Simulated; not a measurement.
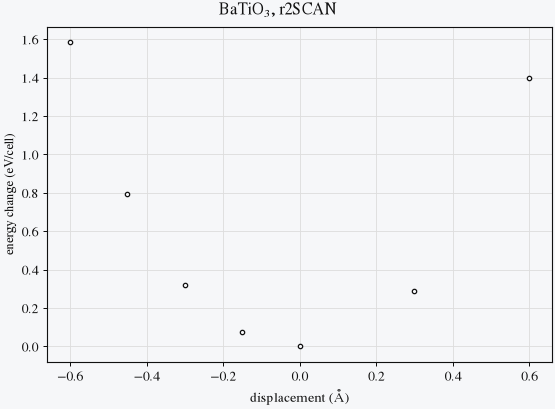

The plot gives the computed energy change against displacement for BaTiO₃, space group R3m (No. 160).

Structure:
```
CELL_PARAMETERS angstrom
2.84005 1.63971 2.33143
-2.84005 1.63971 2.33143
0.00000 -3.27941 2.33143
ATOMIC_POSITIONS crystal
Ba 0.00279 0.00279 0.00279
Ti 0.51625 0.51625 0.51625
O 0.48975 0.48975 0.98016
O 0.48975 0.98016 0.48975
O 0.98016 0.48975 0.48975
```

Computed with an electronic-structure code: one atom of a crystal moved along a line, all else fixed, by plane-wave density functional theory with PAW datasets, free energies less that of the undisturbed cell; scalar-relativistic. Level: r2SCAN, no spin polarisation.

wave cutoff 500 eV; k mesh 6×6×6; occupations Gaussian; smearing width 0.05 eV; k shift (0, 0, 0) (mesh steps); start relaxed; moved atom 1; direction (0, 0, −1) (Cartesian unit vector).

The points at displacement 0.150 Å, 0.450 Å and 0.525 Å are left out of the plot. What values does the calculation give there?

| displacement (Å) | energy change (eV/cell) |
| --- | --- |
| 0.150 | 0.07 |
| 0.450 | 0.70 |
| 0.525 | 1.01 |

Timing: 10 of the runs behind this (r2SCAN single point; inputs of 5 atoms) needed 5.5 to 7 s of wall time each (median 5.8 s), on one thread of Intel Xeon 6975P-C (Granite Rapids). The hosts were shared with other jobs. The program was a development build.
